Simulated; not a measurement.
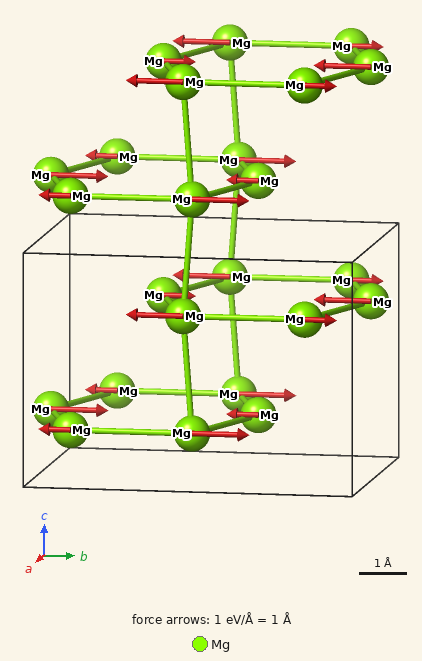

A changed version of a symmetric starting cell of Mg (made from another compound by putting Mg in place of Ba), with the computed forces as red arrows. Besides, all lengths are scaled by −3.3 % (volume −9.6 %). The picture is a ball-and-stick view of the conventional cell (2 times the calculation's cell), repeated 1 × 1 × 2 with one cell outlined, seen slightly off an axis. Lengths and directions refer to the drawn axes.

Level of theory: DFT PBEsol, scalar-relativistic, plane waves, PAW. (plane-wave cutoff 420 eV; k-point mesh 10 × 10 × 8; occupations gaussian; smearing width 0.1 eV; no spin polarisation)

Q: Where do the forces point?

A: The atoms keep their fractional coordinates. No relaxation follows. The starting cell wasn't computed here and needn't be at equilibrium, so the pressure needn't be due to the change alone. Among the bonded contacts that change: Mg–Mg 2.986 → 2.887 Å, Mg–Mg 2.720 → 2.630 Å, Mg–Mg 2.617 → 2.531 Å. The space group stays Cmcm (No. 63). The pressure is 5.2 GPa (not all of it need come from the change, since the unchanged cell can be under pressure at this level too). The principal stresses (compression positive) are 6.7 GPa along c, 6.5 GPa along b, 2.3 GPa along a. The largest forces, 1.2 eV/Å, act on 2 Mg atoms of the calculation's cell.

The PBEsol single point behind this (4 atoms in its input) took 35 s on one thread (processor not recorded). The command was `dft run input.yaml --threads 1 --pin off --max-ram 1331MiB --backend cpu --events-out ev --progress --plain --runs-dir out`. The program was a development build.
